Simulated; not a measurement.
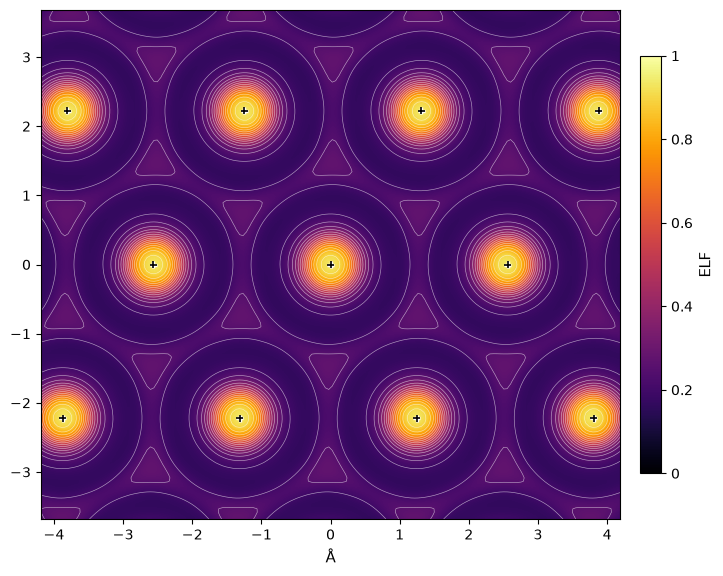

The electron localisation function on a plane through atoms (crosses mark nuclei in the plane).

The calculation used Kohn-Sham DFT of a periodic cell, PBEsol, built-in PAW.

Candidates:
A. Ni3Pt, a = 3.62 Å, b = 3.62 Å, c = 3.62 Å, α = 90.00°, β = 90.00°, γ = 90.00°. Space group Pm-3m; a structure from a database of computed crystals, not necessarily the ambient phase; computed pressure about −6 GPa in this cell; spin-polarised.
B. Ti, a = 3.24 Å, b = 3.24 Å, c = 3.24 Å, α = 90.00°, β = 90.00°, γ = 90.00°. Space group Im-3m; computed pressure about −3 GPa in this cell.
C. Cu, a = 2.53 Å, b = 2.54 Å, c = 2.56 Å, α = 90.19°, β = 119.27°, γ = 119.74°. Space group P-1; changed on purpose from its base cell (cell strained at random at fixed volume); computed pressure about −7 GPa in this cell.

### Which system is this?

Candidate C: Cu on the (11̄0) plane of the conventional cell, which holds Cu. Cu–Cu (2.55 Å): the ELF is about 0.20 at the midpoint; no localised pair shows between them. Cu–Cu (2.56 Å): the ELF is about 0.20 at the midpoint (no shared electron pair shows on this line).

Time and hardware: 3 timed runs behind this (PBEsol single point) took 2.2 to 18 s of wall time each, on 1 to 2 threads of Intel Xeon at 2.3 GHz or Intel Xeon at 2.5 GHz (Skylake/Cascade Lake). The hosts were shared, so the times are rough. The program was a development build.
